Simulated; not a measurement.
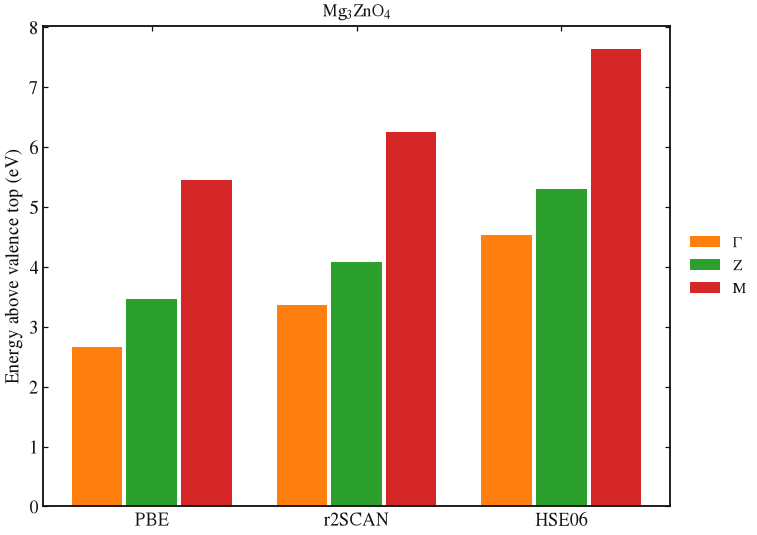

Lowest conduction level at each named k point, counted from the valence-band top at X, by several methods on one cell of Mg$_{3}$ZnO$_{4}$, space group P4/mmm, 8 atoms in the cell, relaxed with r2SCAN; a = 2.987 Å, c = 8.439 Å (tetragonal axes). All runs are without spin-orbit coupling and carry no moments. The cell is at 6 GPa in PBE.

```
method  program  Γ (eV)  Z (eV)  M (eV)
   PBE  unnamed    2.67    3.46    5.46
r2SCAN  unnamed    3.37    4.09    6.25
 HSE06  unnamed    4.53    5.30    7.64
```

One method is left out: PBE0. Predict its row. It was run as: PBE0, built-in PAW set, 6×6×2 k mesh, 420 eV cutoff, fixed occupations.

PBE0 keeps the long-range exact exchange that HSE06 screens off, so it lies above HSE06, here by 0.73 eV at Γ. PBE0 gives 5.26 eV at Γ, 6.04 eV at Z and 8.39 eV at M, which is +2.59 eV from PBE at Γ.

Does PBE0 shift these levels rigidly from PBE?

The shifts are +2.59 eV at Γ, +2.58 eV at Z and +2.93 eV at M, and at points that aren't plotted +2.64 eV (X), +2.67 eV (R) and +2.96 eV (A): over the named points that both runs hold, a spread of 0.38 eV on a mean of 2.73 eV, so one shift describes them only roughly.

How do the methods rank at Γ?

From low to high: PBE 2.67, r2SCAN 3.37, HSE06 4.53, PBE0 5.26 eV.

Settings. PBE: built-in PAW set, 8×8×4 k mesh, 420 eV cutoff, Fermi-Dirac smearing of 0.02 eV. r2SCAN: built-in PAW set, 8×8×4 k mesh, 500 eV cutoff, fixed occupations. HSE06: built-in PAW set, 6×6×2 k mesh, 420 eV cutoff, fixed occupations.

The cell comes from a database of computed structures, and whether it is the stable form of this composition wasn't checked. r2SCAN, HSE06 and PBE0: the PAW data sets were made with another functional. LDA, GGA and most meta-GGA functionals understate gaps. PBE0: the k mesh is thin for exact exchange.

Wall-clock times with 8 atoms in the input: PBE band structure, 8.8 s; r2SCAN single point, 13 s; PBE0 single point, 3.2 min; HSE06 single point, 3.5 min. They ran on 4 threads of AMD EPYC (Zen 3). Launch command: `dft run input.yaml --threads 4 --pin off --max-ram 6451MiB --backend cpu --events-out ev --progress --plain --runs-dir out`. The times give a sense of scale, and aren't a controlled comparison. The hosts were shared, so the times are rough. The program was a development build.
